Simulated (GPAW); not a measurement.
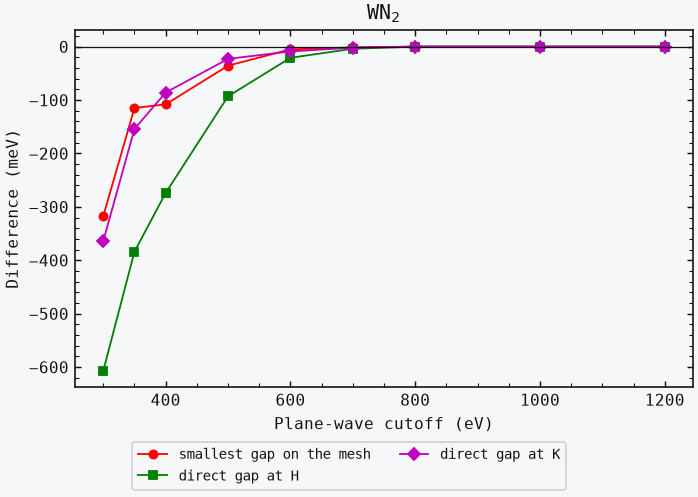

Gaps of WN$_{2}$, space group P-6m2, 3 atoms in the cell (a = 2.916 Å, c = 3.901 Å (hexagonal axes)) as the plane-wave cutoff is raised, all else fixed. The plot shows differences from the last run. The cell is at 9 GPa in RPBE. Method: RPBE, the program's PAW data sets (release 1.2.1) made for this functional, no spin polarisation, no spin-orbit coupling, 6×6×4 k mesh, Fermi-Dirac smearing of 0.05 eV (GPAW).

Q: Which plane-wave cutoff is enough for 10 meV?

A: The smallest gap on the mesh starts −317 meV from the last run and stays within 10 meV of it from 600 eV on. The direct gap at H starts −607 meV from the last run and stays within 10 meV of it from 700 eV on. The direct gap at K starts −364 meV from the last run and stays within 10 meV of it from 600 eV on.

| plane-wave cutoff | smallest gap on the mesh (eV) | direct gap at H (eV) | direct gap at K (eV) |
| --- | --- | --- | --- |
| 300 eV | 0.949 | 0.949 | 1.700 |
| 350 eV | 1.151 | 1.172 | 1.910 |
| 400 eV | 1.158 | 1.282 | 1.978 |
| 500 eV | 1.231 | 1.463 | 2.041 |
| 600 eV | 1.261 | 1.535 | 2.055 |
| 700 eV | 1.265 | 1.552 | 2.062 |
| 800 eV | 1.267 | 1.556 | 2.064 |
| 1000 eV | 1.267 | 1.556 | 2.064 |
| 1200 eV | 1.266 | 1.556 | 2.064 |

The k mesh is coarse. Spin-orbit coupling is left out, which matters for W. LDA, GGA and most meta-GGA functionals understate gaps. The cell comes from a database of computed structures, and whether it is the stable form of this composition wasn't checked.

Cost: 9 timed runs behind this took 4.8 to 23 s of wall time each (median 11 s), on one thread of Arm Neoverse V2. The hosts were shared, so the times are rough.
